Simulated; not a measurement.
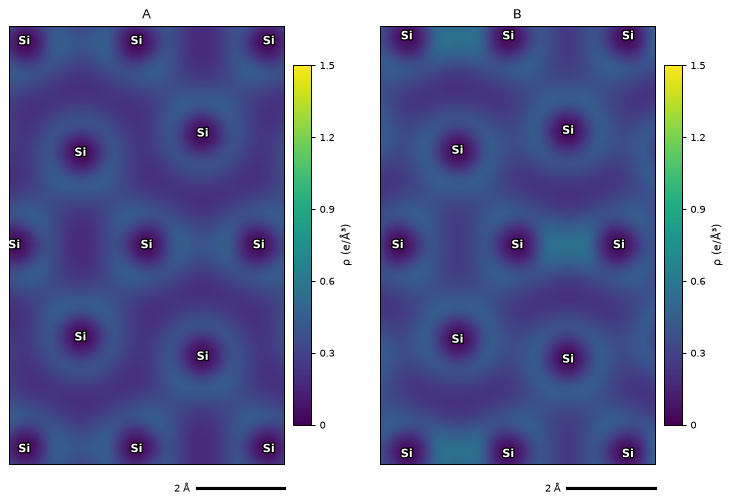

Si. The valence charge density (pseudo) of two cells that differ in size and shape, on the (11̄0) plane of each (indices in the axes of the calculation cell), at one length scale and on one colour scale; one has 15.5 and the other 16.3 Å³ an atom.

Space group Fmmm; a cell that goes back to a database of computed crystals (as listed there, or changed since), not necessarily the ambient phase.

All numbers below come from an electronic-structure code, DFT LDA, scalar-relativistic, plane waves, PAW.

Q: Which panel shows the smaller cell, and what does the compression change?

A: Panel B is the smaller cell, by 5 % in volume. From the larger cell to the smaller, one Si–Si contact goes from 2.57 to 2.32 Å, and the density at its midpoint from 0.38 to 0.55 e/Å³, the ELF there from 0.85 to 0.90; the pressure goes from −9 to −4.0 GPa.

Cost: of two timed runs behind this (LDA single point; inputs of 8 atoms), the shorter took 11 s of wall time and the longer 13 s, on 2 threads of virtual AMD Turin (Zen 5). The hosts were shared, and the program was a development build.
